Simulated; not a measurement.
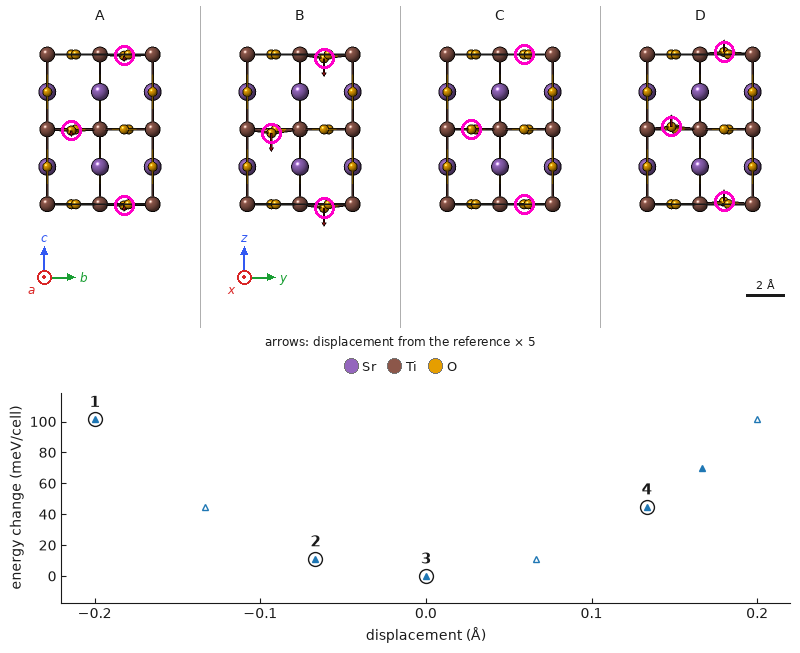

Solid SrTiO3 (I4/mcm): an O atom (one in each cell of 10 atoms) is moved along Cartesian [0 0 1], all else fixed. The frames are shuffled; the numbered points of the plot belong to them. Hollow markers are points alike by symmetry, not computed again. The picture is a ball-and-stick view of the conventional cell (2 times the calculation's cell), seen along the a axis. The ringed atoms are those of the scanned coordinate. Red arrows: displacements from the reference. Lengths and directions refer to the drawn axes.

Method: DFT PBE, scalar-relativistic, plane waves, PAW. Settings: plane-wave cutoff 420 eV; k-point mesh 8 × 8 × 8; occupations gaussian; smearing width 0.05 eV; no spin polarisation. Energies (free energies at the smearing named) are counted from the relaxed crystal.

Q: Which frame belongs to which numbered point?

A: Point 1 is frame B (the displacement −0.20 Å, 101.4 meV/cell); 2 is frame A (the displacement −0.0667 Å, 11.2 meV/cell); 3 is frame C (the displacement 0.00 Å, 0.0 meV/cell); 4 is frame D (the displacement 0.1333 Å, 44.7 meV/cell). The lowest computed point lies at the displacement 0.00 Å (0.0 meV/cell). A fit over the points gives a curvature at zero of about 5 eV/Å². The well is symmetric. The distortion takes the space group from I4/mcm to Cm.

Run times: 5 of the runs behind this (PBE single point; inputs of 10 atoms) took 23 s to 1.7 min of wall time each (median 86 s), on 2 threads of Intel Xeon at 2.5 GHz (Skylake/Cascade Lake). Launch command: `dft run input.yaml --threads 2 --pin off --max-ram 5120MiB --backend cpu --events-out ev --progress --plain --runs-dir out`. The hosts were shared, and the program was a development build.
